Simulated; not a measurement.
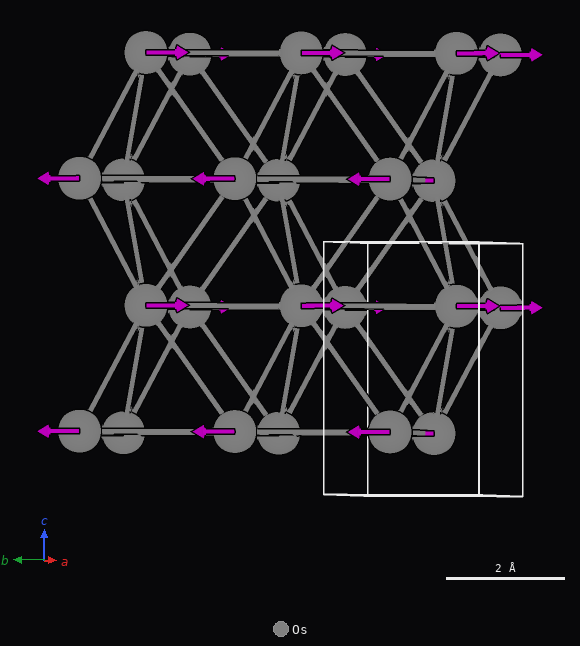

A symmetric starting cell of Os. The purple arrows show how the atoms are displaced (without the part that the change of the cell carries along), magnified 5 times. Besides, the cell is strained by +6.5 % along a, +6.1 % along [1 2 0], −2.7 % along c (volume +10.0 %). A ball-and-stick model of the cell of the calculation, repeated 2 × 3 × 2 with one cell outlined, seen from a free direction.

These are results of an electronic-structure code, DFT PBEsol, scalar-relativistic, plane waves, PAW, not measurements. Settings: plane-wave cutoff 420 eV; k-point mesh 14 × 14 × 10; occupations gaussian; smearing width 0.1 eV; no spin polarisation.

Question: How are the atoms displaced, and what does the calculation give?

Answer: Atoms are displaced by 0.16 Å relative to the cell. No relaxation follows. The starting cell wasn't computed here and needn't be at equilibrium, so the pressure needn't be due to the change alone. Some distances before and after: Os–Os 2.734 → 2.904 to 2.913 Å, Os–Os 2.675 → 2.501 to 2.806 Å. The space group (tolerance 0.01 Å) goes from P6_3/mmc (No. 194) to Cmcm (No. 63). The pressure is −23.4 GPa (not all of it need come from the change, since the unchanged cell can be under pressure at this level too). The principal stresses (compression positive) are 3.8 GPa along c, −33.9 GPa along [1 2 0], −40.0 GPa along a. The largest forces, 2.4 eV/Å, act on 2 Os atoms of the calculation's cell. The forces point straight back along the displacements (cosine −1.00).

The PBEsol single point behind this (2 atoms in its input) took 8.1 s of wall time on one thread (processor not recorded). The program was a development build.
